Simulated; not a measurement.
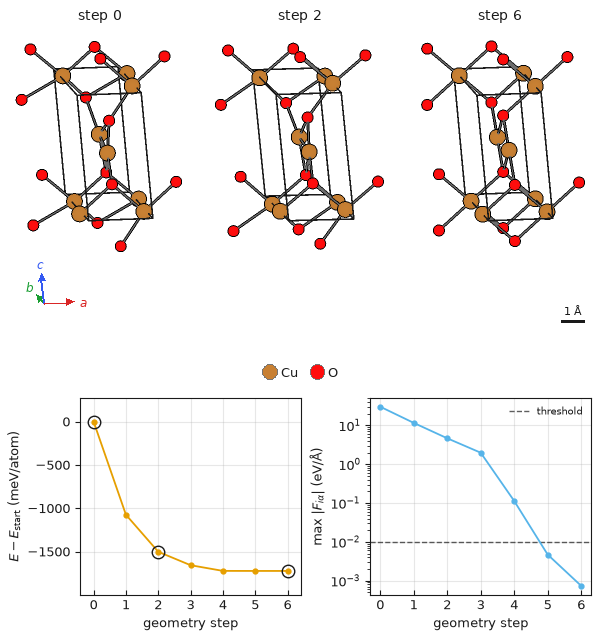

Frames of a relaxation of a crystal of CuO (set up in P1), marked on the history of the run. Style: ball-and-stick. Shown: the cell of the calculation, slightly off an axis.

Case: a zone-boundary wave of random shape, sigma 0.25 Å; relaxed back.

These are results of DFT PBEsol, scalar-relativistic, plane waves, PAW, not measurements. (plane-wave cutoff 420 eV; k-point mesh 12 × 8 × 8; occupations gaussian; smearing width 0.15 eV; no spin polarisation; cell and atoms relaxed; force threshold 0.01 eV/Å; at most 80 steps)

Question: What happens along the run?

Answer: The run was cut off at its time limit before the program reported convergence, but its last step already meets the force threshold: the largest component is 0.00073 eV/Å against 0.01 eV/Å. The pressure is within 0.01 GPa of its target. The largest moves relative to the cell, 0.42 Å, are those of O atoms. Largest moves by element: O 0.42 Å, Cu 0.40 Å. The drawn cell changes at constant volume: a 2.894 → 2.895 Å (0.0 %), b 5.788 → 5.789 Å (0.0 %), c unchanged at 5.857 Å, β 89.9° → 90.0°, γ 89.8° → 89.9°. Near-neighbour distances that change, for instance: Cu–O 2.612 → 1.928 Å, Cu–Cu 2.237 → 2.895 Å, Cu–O 1.287 → 1.928 Å, Cu–O 2.474 → 1.928 Å. New near contacts form, among them: Cu–O (2.33 → 1.93 Å), Cu–O (2.47 → 1.93 Å), Cu–O (2.61 → 1.93 Å). Bond angles that change, for instance: Cu–O–Cu 135.9° → 115.8°, O–Cu–O 160.6° → 180.0°, O–Cu–O 162.7° → 180.0°. The space group (tolerance 0.01 Å) goes from P1 (No. 1) to P4_2/mmc (No. 131). After 6 geometry steps the energy has fallen by 1723 meV per atom. The largest force component goes from 30 to 0.00073 eV/Å. Pressure: 66.81 GPa at the start and 0.01 GPa at the end. From step 0 to 2: an O atom moves most (0.35 Å), volume −1.0 %, energy −1502 meV per atom. From step 2 to 6: an O atom moves most (0.27 Å), volume +1.1 %, energy −221 meV per atom.

Limits of the set-up: without a dispersion correction the spacing of layers or molecules that only dispersion holds together is unreliable.

Time and hardware: the PBEsol cell relaxation behind this (8 atoms in its input) was stopped at its time limit after 10 min of wall time on 2 threads of Intel Xeon Platinum 8488C (Sapphire Rapids), with a peak memory of 1.5 GiB. Launch command: `dft run input.yaml --threads 2 --pin off --max-ram 5120MiB --backend cpu --events-out ev --progress --plain --runs-dir out`. The host was shared, and the program was a development build.
